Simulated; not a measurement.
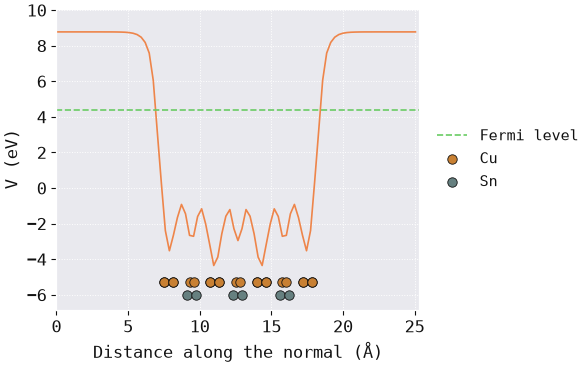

Plane-averaged electrostatic potential energy of an electron across the slab; circles at the bottom mark the heights of the atoms. System: a (101) slab cut from Cu3Sn (Pmmn), unrelaxed, of composition Cu11Sn3 (not the bulk's), ended by Cu planes, 28 atoms in the cell. Level of theory: DFT PBE, scalar-relativistic, plane waves, PAW, no spin polarisation, 6×6×1 k mesh.

The work function is 4.38 eV, the same on both faces. The two vacuum levels agree, so the slab has no net dipole along its normal. The outermost atoms are 10.3 Å apart, which leaves 15.0 Å of vacuum in a cell 25.3 Å high.

The atoms aren't at rest in this cell (largest force 0.9 eV/Å), so the relaxed material can differ.

Cost: the PBE single point behind this (28 atoms in its input) took 4.6 min of wall time on 4 threads of AMD EPYC 7R43 (Zen 3), with a peak memory of 6.5 GiB. The host was shared, so the time is rough. The program was a development build.
